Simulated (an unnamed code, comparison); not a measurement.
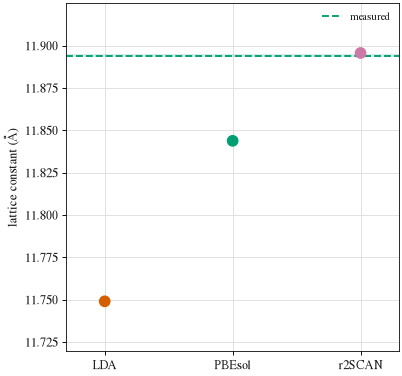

Plotted: lattice constant c (R-3m, standard setting, hexagonal axes) by several levels of theory beside the measured value for B₆As, space group R-3m (No. 166).

How it was computed, with the unnamed code: density functional and related methods for the ideal system with static nuclei, beside a published experiment.

The measurement: powder X-ray diffraction, Cu K-alpha1; polycrystalline, synthesized from B and molten As at 5.2 GPa and 2100 K, recovered.

Settings: LDA: 420 eV, k mesh 6×6×6, own relaxed cell; PBEsol: 420 eV, k mesh 6×6×6, own relaxed cell; r2SCAN: 500 eV, k mesh 6×6×6, own relaxed cell.

Q: What is the measured value?

A: The measured value is 11.8940 ± 0.0007 Å.

Q: Which level comes nearest, and how far is each from the measurement?

A: Nearest: r2SCAN. From nearest to farthest: r2SCAN 11.90 (under 0.05 % off); PBEsol 11.84 (−0.4 %); LDA 11.75 (−1.2 %) (values in Å).

Q: Do the levels err to one side?

A: The measurement lies within the span of the levels.

Note: about the measurement and the calculation: same hexagonal-axis constant of the same phase; measured presumably at room temperature, computed with static nuclei.

Notes kept with the whole set of runs made for this paper; some concern runs or levels that aren't shown here:
- Plain PBE (with or without D3, U or spin-orbit coupling) is not among the levels shown.

Wall-clock times with 14 atoms in the input, where recorded: LDA single point, 6.3 s; r2SCAN single point, 6.6 s; PBEsol single point, 7.7 s; r2SCAN cell relaxation, 25 s; PBEsol cell relaxation, 40 s; LDA cell relaxation, 48 s. They ran on 4 threads of various Arm Neoverse and Intel Xeon processors. This isn't a like-for-like benchmark. The hosts were shared, so the times are rough. The unnamed code was a development build.
